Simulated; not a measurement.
# AlGaN2: what the fields show

```cif
data_structure
_symmetry_space_group_name_H-M 'P 1'
_symmetry_Int_Tables_number 1
_cell_length_a 3.1793
_cell_length_b 3.1793
_cell_length_c 4.3199
_cell_angle_alpha 90.000
_cell_angle_beta 90.000
_cell_angle_gamma 90.000
_cell_volume 43.66
loop_
_atom_site_label
_atom_site_type_symbol
_atom_site_fract_x
_atom_site_fract_y
_atom_site_fract_z
_atom_site_occupancy
Al1 Al 0.50000 0.50000 0.50000 1
Ga1 Ga 0.00000 0.00000 0.00000 1
N1 N 0.50000 0.00000 0.73965 1
N2 N 0.00000 0.50000 0.26035 1
```

Space group P-4m2; a structure from a database of computed crystals, not necessarily the ambient phase; changed on purpose from its base cell (mode 4 frozen in at +0.000 Å, strain +e along z and -e/2 along x and y -0.0233).

Computed with DFT PBEsol, scalar-relativistic, plane waves, PAW.

Core electrons are frozen (PAW), and the valence fields are smoothed inside the atomic spheres.

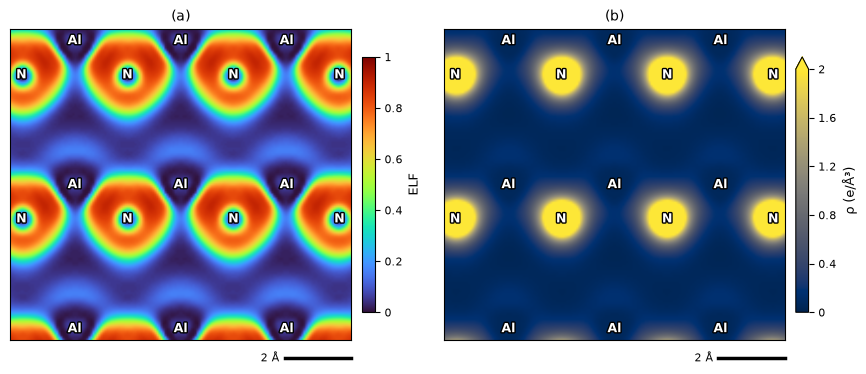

Figure 1. (a) ELF; (b) valence electron density on the (010) plane of the conventional cell.

> Read the bonding off the picture.

The plane passes through Al and N nuclei.
Al–N (1.90 Å): ρ at the midpoint is about 0.68 e/Å³; the ELF peaks at about 0.90 between the atoms (a shared but strongly polarised pair).
Between the atoms the lowest density in this plane is 0.04 e/Å³.

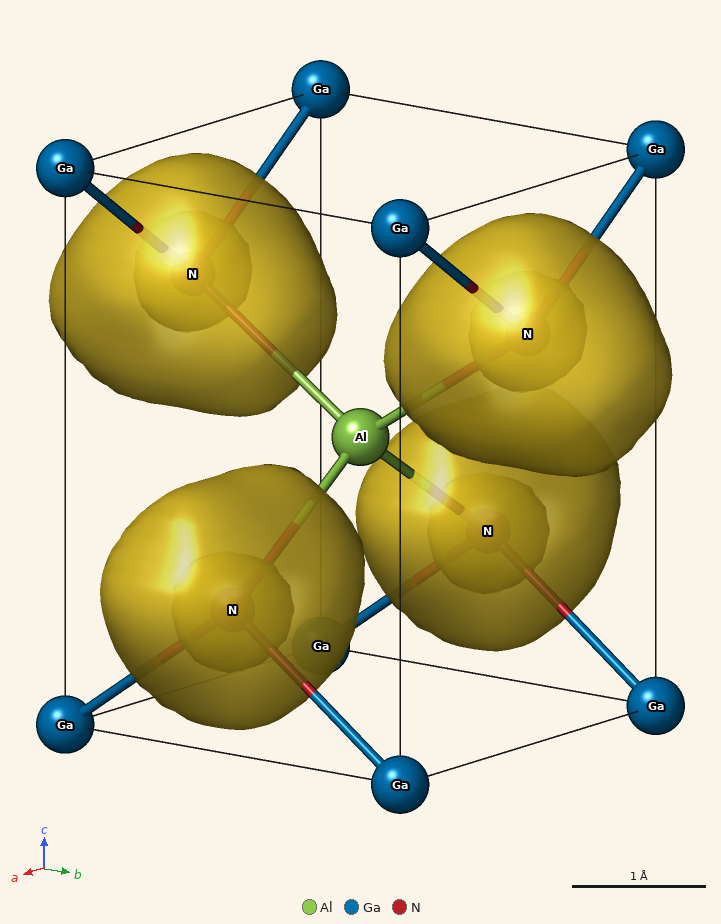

Figure 2. Isosurface of the electron localisation function at 0.7 (yellow), seen at an oblique angle. Core shells and regions of very low density are left out. Sticks mark near contacts.

> Where are the electrons localised?

At this value the surface marks out two regions on N in which the atom's valence shell and bonds are merged, counted in one cell of 4 atoms. Any copies at cell faces, edges or corners count once. Profiles from the grid: Ga–N (1.95 Å): the ELF peaks at about 0.85 in the valence shell of N, 0.7 Å from its nucleus, and is about 0.45 at the midpoint.

> Does the calculation make it a metal, or give it a gap?

It is gapped, with a Kohn–Sham gap of 2.8 eV on the k-point mesh, an upper bound to the gap of this method.

Timing: the PBEsol single point behind this (4 atoms in its input) took 6 s of wall time on one thread of Arm Neoverse V2, with a peak memory of 0.36 GiB. Launch command: `dft run input.yaml --threads 1 --pin off --max-ram 2048MiB --backend cpu --events-out ev --progress --plain --runs-dir out`. The host was shared with other jobs. The program was a development build.
